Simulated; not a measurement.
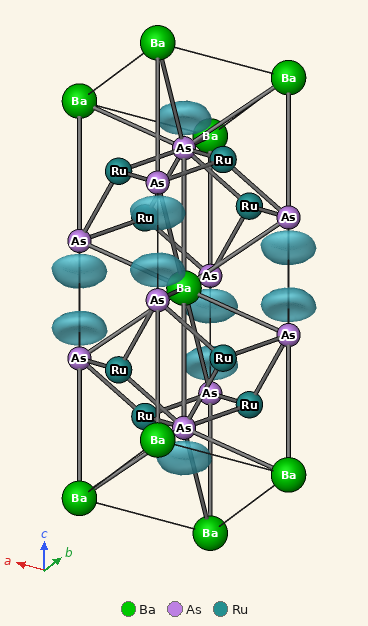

BaAs2Ru2. Isosurface of the ELF at 0.7 (cyan), seen at an oblique angle. Core shells and regions of very low density are left out. Sticks mark near contacts.

Space group I4/mmm; a structure from a database of computed crystals, not necessarily the ambient phase; computed without spin polarisation.

Method: DFT PBEsol, scalar-relativistic, plane waves, PAW.

```xyz
10
Lattice="4.1424 0.0000 0.0000 0.0000 4.1424 0.0000 0.0000 0.0000 12.0588" Properties=species:S:1:pos:R:3 pbc="T T T"
Ba    0.0000    0.0000    0.0000
Ba    2.0712    2.0712    6.0294
As    0.0000    0.0000    7.8142
As    2.0712    2.0712    1.7848
As    0.0000    0.0000    4.2446
As    2.0712    2.0712   10.2740
Ru    0.0000    2.0712    3.0147
Ru    2.0712    0.0000    9.0441
Ru    2.0712    0.0000    3.0147
Ru    0.0000    2.0712    9.0441
```

> What do the ELF domains correspond to?

The surface consists of four lobes on As, pointing away from the bonds (lone pairs), counted in one cell of 10 atoms. Regions shared between cells count once.

Values along the shortest contacts:
As–Ru (2.41 Å): the ELF is about 0.40 at the midpoint. Ba–As (3.43 Å): the ELF is about 0.10 at the midpoint: no shared electron pair shows on this line.

> Does the calculation give a band gap?

It has no gap at the Fermi level in this calculation.

Timing: a run of the PBEsol cell relaxation behind this (5 atoms in its input) needed 3.2 min of wall time on 2 threads of Arm Neoverse V1, with a peak memory of 0.89 GiB. The command was `dft run input.yaml --threads 2 --pin off --max-ram 5120MiB --backend cpu --events-out ev --progress --plain --runs-dir out`. The host was shared, and the program was a development build.
